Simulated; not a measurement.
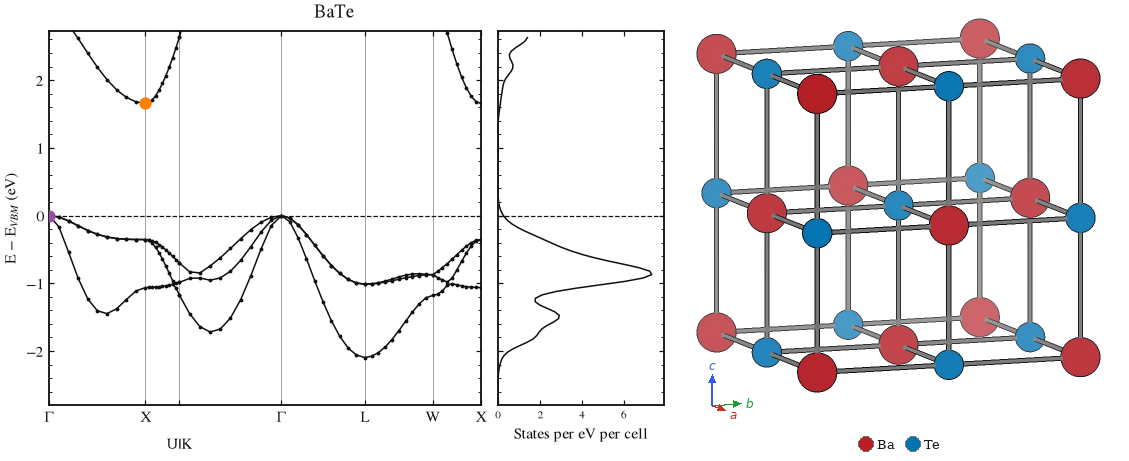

Band structure and density of states of BaTe, space group Fm-3m, 2 atoms in the cell, beside the structure. DFT, PBE, plane waves, PAW, no spin polarisation, 6×6×6 k mesh, 420 eV cutoff, Fermi-Dirac smearing of 0.02 eV. Energies are counted from the top of the valence band. The curve is built from the levels of the k mesh with Gaussians 0.3 eV wide, which also blur the band edges.

A semiconductor. The gap along this path is 1.66 eV and indirect, from the valence-band top at Γ to the conduction-band bottom at X; the smallest direct gap is 2.01 eV, at X. Three bands meet at the valence-band top at Γ: it is triply degenerate (spin aside). The upper group of valence states starts about 2.1 eV under the valence-band top, with a gap beneath it; it holds about 6 electrons a cell. Within the window shown, the tallest peak of the filled states lies 0.9 eV under the valence-band top, at about 7.3 states per eV and cell.

Spin-orbit coupling is left out, which matters for Te.

The PBE band structure behind this (2 atoms in its input) took 1.5 s of wall time on 2 threads of AMD EPYC 7R13 (Zen 3). Launch command: `dft run input.yaml --threads 2 --pin off --max-ram 29491MiB --backend cpu --events-out ev --progress --plain --runs-dir out`. The host was shared, so the time is rough. The program was a development build.
